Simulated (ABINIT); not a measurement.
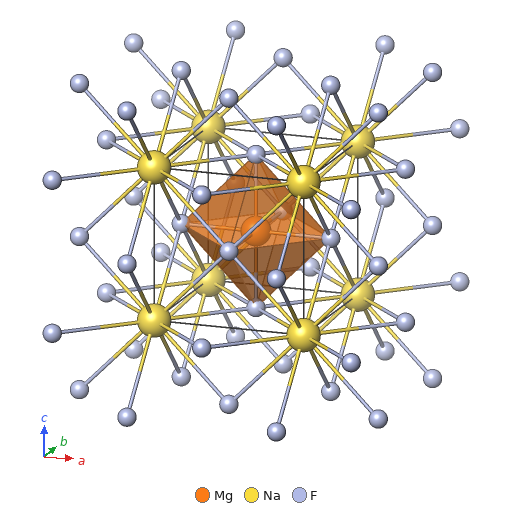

System: NaMgF₃, space group Pm-3m (No. 221). The picture shows the cell.

The given structure:
```yaml
crystal:
  lattice:
    - [3.90507, 0.00000, 0.00000]
    - [0.00000, 3.90507, 0.00000]
    - [0.00000, 0.00000, 3.90507]
  atoms:
    - { symbol: Mg, position: [0.50000, 0.50000, 0.50000] }
    - { symbol: Na, position: [0.00000, 0.00000, 0.00000] }
    - { symbol: F, position: [0.00000, 0.50000, 0.50000] }
    - { symbol: F, position: [0.50000, 0.00000, 0.50000] }
    - { symbol: F, position: [0.50000, 0.50000, 0.00000] }
```

Computed with ABINIT 10.8.3: Born effective charges by linear response at the zone centre, in units of the proton charge, Cartesian axes of the given cell; plane-wave DFT, no spin polarisation. Level: PBEsol.

```csv
setting,value
k mesh,4×4×4
occupations,fixed
potentials,PseudoDojo NC SR PBEsol v0.4.1 standard
wave cutoff,1197 eV
program settings,cutoff over hint 1
```

Describe the result: the mean Born effective charge of each atom. The cases: Mg; Na; F 1; F 2; F 3.

The largest in size is that of Mg, 1.92 e, and the charges add up to 0.00 e. F 1, F 2 and F 3 are equally anisotropic; for F 1: its diagonal components run from −1.29 to −0.89 e.

| atom | mean Born effective charge (e) | Born charge xx (e) | Born charge zz (e) |
| --- | --- | --- | --- |
| Mg | 1.92 | 1.922 | 1.922 |
| Na | 1.14 | 1.143 | 1.143 |
| F 1 | −1.02 | −1.289 | −0.888 |
| F 2 | −1.02 | −0.888 | −0.888 |
| F 3 | −1.02 | −0.888 | −1.289 |

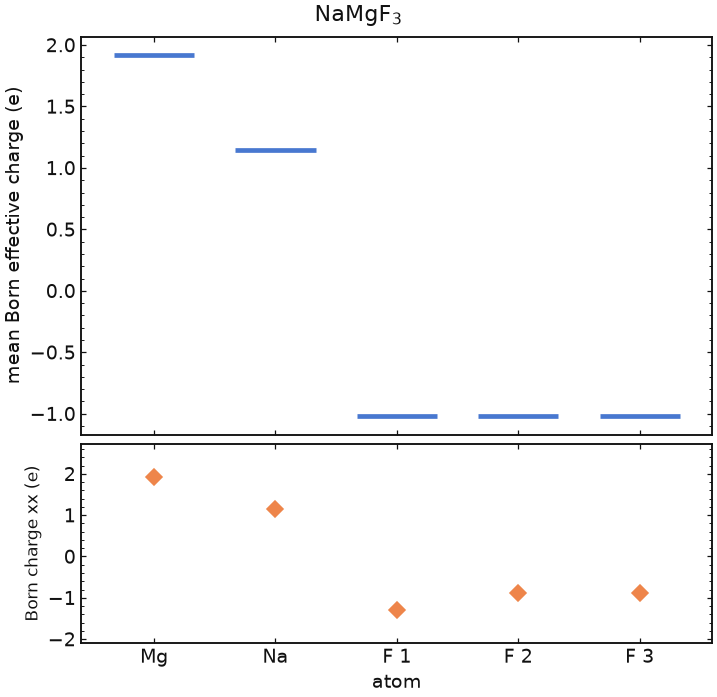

Note: shifted mesh, misses the zone centre.

Run time: the ABINIT run behind this (5 atoms in its input) took 7.5 min (wall time) on one thread of Arm Neoverse V1. The host was shared with other jobs, which can slow a run.
